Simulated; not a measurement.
The calculation's input:

```
crystal:
  lattice:
    - [0.0, 3.9895069958, 4.3914546592]
    - [2.3533615922, 0.0, 4.3914546592]
    - [2.3533615922, 3.9895069958, 0.0]
  atoms:
    - { symbol: Al, position: [0.0790459566, 0.4209540434, 0.0790459566] }
    - { symbol: Al, position: [0.4209540434, 0.0790459566, 0.4209540434] }
    - { symbol: Al, position: [0.1709540434, 0.8290459566, 0.1709540434] }
    - { symbol: Al, position: [0.8290459566, 0.1709540434, 0.8290459566] }
    - { symbol: Ru, position: [0.7443071256, 0.7443071256, 0.7556928744] }
    - { symbol: Ru, position: [0.5, 0.5, 0.5] }
basis:
  ecutwfc: 500
kpoints:
  mp_grid: { grid: [10, 10, 10] }
hamiltonian:
  xc: r2scan
scf:
  occupations: { method: gaussian, width: 0.03 }
output:
  forces: true
  stress: true
  eigenvalues: true
  write_density: true
  write_potential: true
  elf: true
  volumetric_format: npy
```

Run with:

```sh
dft run input.yaml --threads 1 --pin off --max-ram 2560MiB --backend cpu --events-out ev --progress --plain --runs-dir out
```

Below, planes, directions and counts refer to the conventional cell (a = 4.71 Å, b = 8.78 Å, c = 4.63 Å, α = 90.00°, β = 120.54°, γ = 90.00°).

Space group C2; a structure from a database of computed crystals, not necessarily the ambient phase; changed on purpose from its base cell (atom 5 (Ru) moved -0.050 A along Cartesian [0 0 1]); not relaxed (largest force 0.8 eV/Å); computed without spin polarisation.

All numbers below come from an electronic-structure code, DFT r2SCAN, scalar-relativistic, plane waves, PAW.

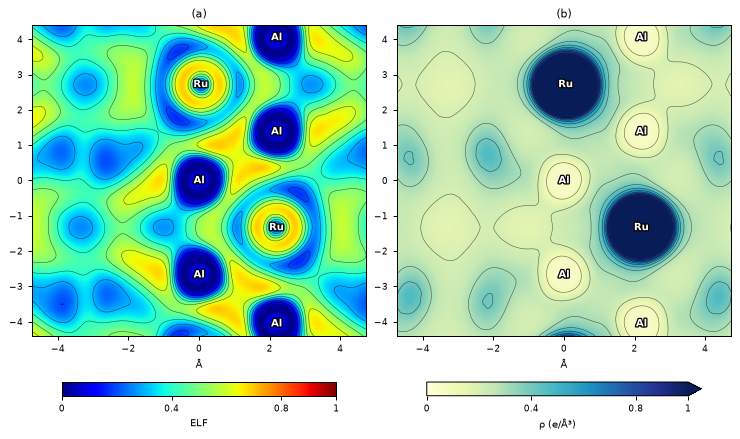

Al2Ru. (a) ELF; (b) valence electron density on the (101) plane of the conventional cell.

Core electrons are frozen (PAW), and the valence fields are smoothed inside the atomic spheres.

What do the fields say about this system?

Answer. The section cuts through Al and Ru sites.
Al–Ru (2.53 Å): the density is about 0.41 e/Å³ at the midpoint; the ELF is about 0.40 at the midpoint.
Al–Al (2.60 Å): ρ at the midpoint is about 0.25 e/Å³; the ELF peaks at about 0.65 between the atoms.
Al–Ru (2.57 Å): the density is about 0.39 e/Å³ at the midpoint; the ELF is about 0.40 at the midpoint.
Al–Al (2.67 Å): ρ is about 0.23 e/Å³ halfway; the ELF reaches about 0.55 near the midpoint.
Al–Ru (2.72 Å): the density is about 0.32 e/Å³ at the midpoint; the ELF is about 0.40 at the midpoint.
Between the atoms the lowest density in this plane is 0.15 e/Å³.
The features right at Ru lie inside the PAW spheres, where the map follows smoothed inner orbitals and isn't to be read closely.

Timing: a run of the r2SCAN single point behind this (6 atoms in its input) took 6.5 min of wall time on one thread of Arm Neoverse N1, with a peak memory of 0.99 GiB. The host was shared with other jobs. The program was a development build.
